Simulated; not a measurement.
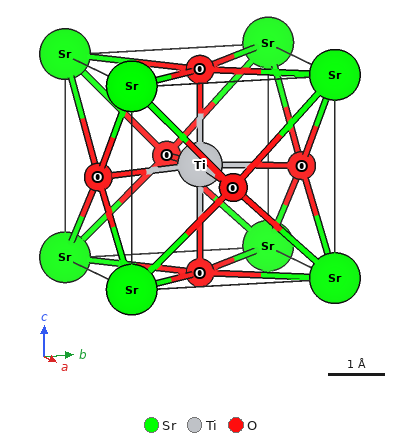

The structure as given in the input (ball-and-stick view of the cell of the calculation, set on other vectors, seen slightly off an axis). An atom can appear more than once, as a periodic image.

## Single-point calculation of SrTiO3

System: SrTiO3 (5 atoms in the cell).
Method: DFT PBEsol, scalar-relativistic, plane waves, PAW, PAW set soft_1, no spin polarisation.

The structure derives from an entry of the Crystallography Open Database. Figures and captions count atoms from 1; the log counts them from 0 in places.

What the program printed:
```
Warning: [file] the record states the generating functional pbe (its physics header spells it `PBE`), which answers neither for hamiltonian.xc's functional nor for the pbesol family's — results may be inconsistent (PPs are generated against a specific XC)
Warning: [file] the record states the generating functional pbe (its physics header spells it `PBE`), which answers neither for hamiltonian.xc's functional nor for the pbesol family's — results may be inconsistent (PPs are generated against a specific XC)
Warning: [file] the record states the generating functional pbe (its physics header spells it `PBE`), which answers neither for hamiltonian.xc's functional nor for the pbesol family's — results may be inconsistent (PPs are generated against a specific XC)
Engine: dft, aarch64-unknown-linux-gnu
Pseudopotentials: kind: paw
Pseudopotential: Sr, paw, valence charge 10, recommended cutoff 420 eV (normal), [file]
Pseudopotential: Ti, paw, valence charge 12, recommended cutoff 420 eV (normal), [file]
Pseudopotential: O, paw, valence charge 6, recommended cutoff 420 eV (normal), [file]
Functional definition: PBEsol
  exchange = pbesol_x
  correlation = pbesol_c
Crystal: 5 atoms, lattice volume = 54.307 Å³
Basis set: ecut = 520 eV, 1423 PW (Γ), exchange–correlation on 60×60×60 points (8 copies of the dense FFT grid, shifted against one another)
Bands: 25, of which v1, the nominal top of the filled ones, is band 20 counted from 1 (19 counted from 0)
Symmetry: 4 space group operations
Space group: Pmm2 (ITA 25), of the structure as read, at distance tolerance 3.8e-5 Å
k-points: 125 of 512 (time reversal used)
Non-local potential: Sr, projectors of the file, l = 0: 3, l = 1: 2, l = 2: 2
Non-local potential: Ti, projectors of the file, l = 0: 3, l = 1: 2, l = 2: 3, l = 3: 1
Non-local potential: O, projectors of the file, l = 0: 2, l = 1: 2, l = 2: 1
PAW form: soft (Blöchl's): semilocal exchange-correlation on the pseudo side does not see the compensation charge
PAW frozen core: Sr, regenerated for the run's functional, and the local potential with it (the file was generated under x = pbe(κ = 0.804, μ = 0.2195149727645171), c = pbe(β = 0.06672455060314922))
PAW frozen core: Ti, regenerated for the run's functional, and the local potential with it (the file was generated under x = pbe(κ = 0.804, μ = 0.2195149727645171), c = pbe(β = 0.06672455060314922))
PAW frozen core: O, regenerated for the run's functional, and the local potential with it (the file was generated under x = pbe(κ = 0.804, μ = 0.2195149727645171), c = pbe(β = 0.06672455060314922))
PAW one-centre angular grid: Sr, 110 points (default); XC on 64 Gauss nodes
PAW one-centre angular grid: Ti, 590 points (default); XC on 64 Gauss nodes
PAW one-centre angular grid: O, 110 points (default); XC on 64 Gauss nodes
Initial density: superposition of atomic densities (chi_scale 0.1, normalization cell, long waves kept (reshape's long-wave potential 0.00 eV rms))
Initial wavefunctions: pseudopotential atomic-orbital guess
Functional: x = pbesol(κ = 0.804, μ = 0.12345679012345678), c = pbesol(β = 0.046)
SCF iter   1: F=—  HF=-7657.075904 eV  |F-HF|=—  |Δ(HF+E_count)|=         —  Δρ=5.20e-2  dr2=1.20e0  ethr=3.10e-3  ⟨swp⟩=7.8  Hψ=16317  notcnv=0
preconditioner: auto → Resta (q_TF=auto, 2.593 Å⁻¹)  ε∞=5.2  [insulator: Δε(μ)=2.198 eV  Ē_g=13.389 eV  σ=0.050 eV  W_gap=1.00  n_scr=18 (ndim 8)  ℏωp=27.6 eV  f_vac=0.000  D(μ)=0.00/eV (n_scr^D=0)  ε∞_Penn≈5.2]
SCF iter   2: F=—  HF=-7656.968927 eV  |F-HF|=—  |Δ(HF+E_count)|=   1.07e-1  Δρ=2.91e-2  dr2=4.39e-1  ethr=2.99e-3  ⟨swp⟩=2.2  Hψ=4652  notcnv=0  defer=125
SCF iter   3: F=—  HF=-7656.915690 eV  |F-HF|=—  |Δ(HF+E_count)|=   5.32e-2  Δρ=5.78e-3  dr2=9.61e-3  ethr=1.10e-3  ⟨swp⟩=2.6  Hψ=6447  notcnv=0  defer=125
SCF iter   4: F=—  HF=-7656.918350 eV  |F-HF|=—  |Δ(HF+E_count)|=   2.66e-3  Δρ=2.14e-3  dr2=1.60e-3  ethr=2.40e-5  ⟨swp⟩=2.6  Hψ=5407  notcnv=0  defer=125
SCF iter   5: F=—  HF=-7656.918718 eV  |F-HF|=—  |Δ(HF+E_count)|=   3.67e-4  Δρ=2.99e-4  dr2=4.06e-5  ethr=4.00e-6  ⟨swp⟩=2.4  Hψ=5326  notcnv=0  defer=125
SCF iter   6: F=—  HF=-7656.918857 eV  |F-HF|=—  |Δ(HF+E_count)|=   1.39e-4  Δρ=8.34e-5  dr2=4.32e-6  ethr=1.02e-7  ⟨swp⟩=2.0  Hψ=5247  notcnv=0  defer=125
SCF iter   7: F=—  HF=-7656.918858 eV  |F-HF|=—  |Δ(HF+E_count)|=   1.30e-6  Δρ=2.36e-5  dr2=3.16e-7  ethr=1.08e-8  ⟨swp⟩=2.4  Hψ=5025  notcnv=0  defer=125
SCF iter   8: F=-7656.918858 eV  HF=-7656.918858 eV  |F-HF|=2.12e-8  |Δ(HF+E_count)|=   6.92e-9  Δρ=9.67e-6  dr2=4.02e-8  ethr=2.50e-10  ⟨swp⟩=17.6  Hψ=27450  notcnv=0
SCF 1 converged in 8 iterations: F = -7656.918858 eV  dr2 = 4.02e-8
  greatest PAW one-centre occupation: 0.998 electrons in one spin orbital (limit 2), on the Ti atom at site 1 (counted from 0), in its partial waves of l = 0
SCF converged after 8 iterations
Free energy (F): -7656.918858 eV
Harris-Foulkes:  -7656.918858 eV  (|F-HF|=2.12e-8)
Internal energy: -7656.918858 eV  (E = F + TS)
E sigma→0 (E₀):  -7656.918858 eV
Fermi energy:    12.202085 eV
--- Per-component energies (eV) ---
  E_band       = -154.611769
  E_kinetic    = 1030.813002
  E_local      = -2344.721347  (includes V_loc(G=0)·N_el)
  E_nonlocal   = 453.239552
  E_hartree    = 816.561375
  E_xc         = -507.558745
  E_vxc        = -581.211826  (∫ρ·V_xc dr)
  E_paw        = -4127.928493  (= ΣΔE_a)
  E_vpaw       = -345.852197  (= ΣTr[D̂ρ^β])
  E_aug_tail   = 0.000632  (compensation charges beyond the density's cutoff)
  E_ewald      = -2977.704431
  E_core_change = 0.379596  (= ΣΔE_core)
  E_smearing   = -0.000000  (= −TS)
  E_closure    = 0.000000  (closes the sum)
  Σ components = -7656.918858   (vs F -7656.918858, Δ=0.00e0)
--- Forces (eV/Å), atoms counted from 1 ---
  atom   1  Sr    -0.08791841     0.00000000     0.00000000
  atom   2  Ti    -1.18408563     0.00000000     0.00000000
  atom   3  O      1.33067236     0.00000000    -0.00000000
  atom   4  O     -0.15317156     0.00000000     0.00000000
  atom   5  O      0.09448475     0.00000000    -0.00000000
  max |Σ_I F_I| component: 1.85e-5 eV/Å
--- Stress (GPa, compression-positive) ---
       27.619826       0.000000      -0.000000
        0.000000      23.007775       0.000000
       -0.000000       0.000000       9.699645
  P = ⅓ Tr σ = 20.1091 GPa (201.091 kbar)
--- Band table (eV; the first three rows and the last of 125) ---
  k-point 0: bands = ["-44.4447", "-21.1412", "-21.0172", "-20.9315", "-20.8630", "-6.5287", "-5.5391", "-5.3118", "-3.2564", "-3.1794", "-3.1518", "8.1179", "8.3548", "8.4040", "9.5549", "9.7018", "9.8536", "10.6992", "10.7325", "10.7680", "13.2217", "13.5592", "13.6984", "16.1742", "16.2571"]
  k-point 1: bands = ["-44.4445", "-21.1531", "-21.0171", "-20.9309", "-20.8576", "-6.5704", "-5.5315", "-5.2899", "-3.1716", "-3.1476", "-3.1241", "7.9422", "8.3248", "8.3792", "9.3742", "9.5680", "9.6839", "10.2597", "10.5899", "10.7662", "13.5718", "13.7278", "13.7557", "16.4843", "16.6849"]
  k-point 2: bands = ["-44.4441", "-21.1817", "-21.0163", "-20.9296", "-20.8450", "-6.6983", "-5.5145", "-5.1667", "-3.1526", "-3.1261", "-2.8488", "7.5162", "8.2447", "8.3163", "8.9559", "9.2628", "9.2820", "9.5791", "10.3820", "10.5936", "13.7666", "14.3219", "14.3703", "16.7012", "17.3879"]
  k-point 124: bands = ["-44.4394", "-21.1377", "-21.0498", "-21.0373", "-20.9301", "-4.9130", "-4.8920", "-4.8840", "-3.6270", "-3.5821", "-3.5079", "6.2783", "6.5118", "6.8757", "6.9766", "7.2362", "7.3359", "11.0594", "11.1403", "11.1825", "16.2591", "16.3145", "16.5020", "18.2279", "18.3691"]
```

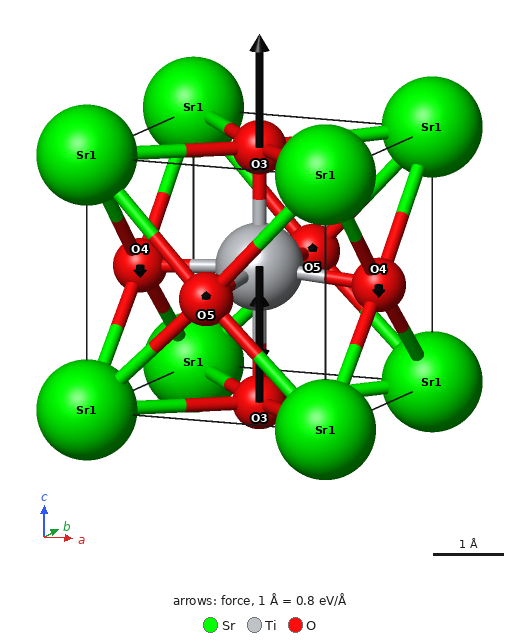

Forces on the atoms as black arrows (ball-and-stick view of the cell of the calculation, set on other vectors, seen slightly off an axis; atoms are numbered from 1 in the order of the input); the smallest are left out. The largest act on O3 (1.33 eV/Å); Ti2 (1.18 eV/Å). The geometry is not a stationary point of this energy.

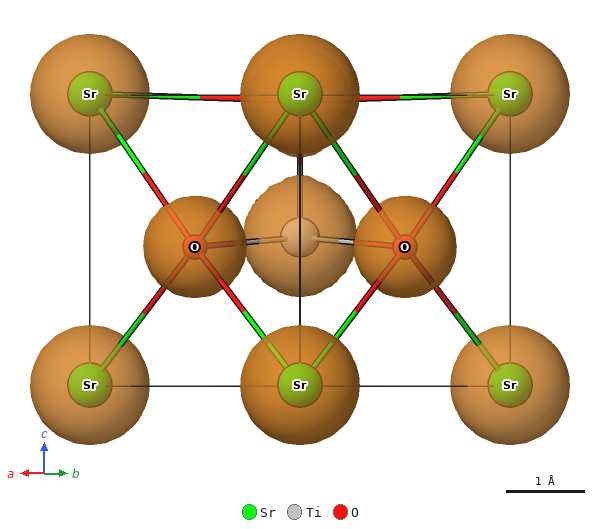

Isosurface of the valence pseudo-density at 1.5 e/Å³ (orange), seen along [110]. Sticks mark near contacts. The outline is the cell set on symmetry axes. At this value the density breaks into separate islands; it holds about 60 % of the electrons treated as valence (semicore included). It is pinched off along the Ti–O (1.75 Å), Sr–O (2.57 Å), Ti–O (1.87 Å) and Ti–O (1.95 Å) contacts. On the grid the lowest density along these lines, outside the cores, is 1.2 e/Å³ (Ti–O, 1.75 Å), 0.22 e/Å³ (Sr–O, 2.57 Å), 0.87 e/Å³ (Ti–O, 1.87 Å) and 0.72 e/Å³ (Ti–O, 1.95 Å). The plotted fields are those of the smooth pseudo-waves, so they aren't physical inside the PAW spheres.

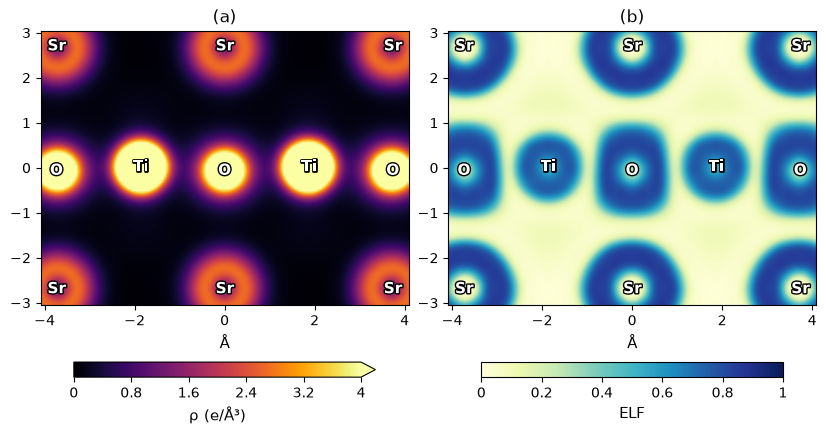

(a) valence charge density (pseudo); (b) ELF on the (011̄) plane of the conventional cell. Ti–O (1.87 Å): ρ is about 0.87 e/Å³ halfway; the ELF is about 0.20 at the midpoint. Sr–O (2.63 Å): the density is about 0.2 e/Å³ at the midpoint; the ELF is about 0.05 at the midpoint (ionic bonding with no shared pair). Sr–O (2.77 Å): ρ is about 0.15 e/Å³ halfway; the ELF is about 0.05 at the midpoint (a contact without a shared pair). Away from the nuclei the density in this plane falls to 0.04 e/Å³ at its lowest. The strong features right at Sr and Ti lie inside the PAW spheres (semicore, d or f shells) and say nothing about bonding.

This output came from the following input.

The input:
```yaml
crystal:
  lattice:
    - [3.7357262784, 0.0, 0.0]
    - [0.0, 3.7357262784, 0.0]
    - [0.0, 0.0, 3.89138154]
  atoms:
    - { symbol: Sr, position: [0.0048145112, 0.0, 0.0] }
    - { symbol: Ti, position: [0.5118852015, 0.5, 0.5] }
    - { symbol: O, position: [-0.019421961, 0.5, 0.5] }
    - { symbol: O, position: [0.4787479076, 0.0, 0.5] }
    - { symbol: O, position: [0.4787479076, 0.5, 0.0] }
basis:
  ecutwfc: 520.0
kpoints:
  mp_grid: { grid: [8, 8, 8] }
hamiltonian:
  xc: pbesol
  pseudopotentials: { kind: paw, paw: { folder: soft_1 } }
scf:
  occupations: { method: gaussian, width: 0.05 }
output:
  forces: true
  stress: true
  eigenvalues: true
  write_density: true
  write_potential: true
  elf: true
  volumetric_format: npy
```

Run as:
```bash
dft run input.yaml --threads 2 --pin off --max-ram 4096MiB --backend cpu --events-out ev --progress --plain --runs-dir out
```

Results in brief:

| quantity | value |
| --- | --- |
| outcome | converged |
| space group (tolerance 0.01 Å) | Pmm2 (25) |
| electrons treated | 40 |
| free energy | −7656.9189 eV |
| Fermi energy | 12.202 eV |
| gap on the k-point mesh | 2.04 eV |
| pressure | 20.11 GPa |
| largest force (length of the vector) | 1.331 eV/Å |
| hardware | 2 threads of Arm Neoverse N1, 98 GiB of memory available, shared host |
| wall time | 34 s (CPU time 68 s) |
| peak memory | 0.51 GiB |

Notes:

The program warns: the PAW datasets were made with another functional.
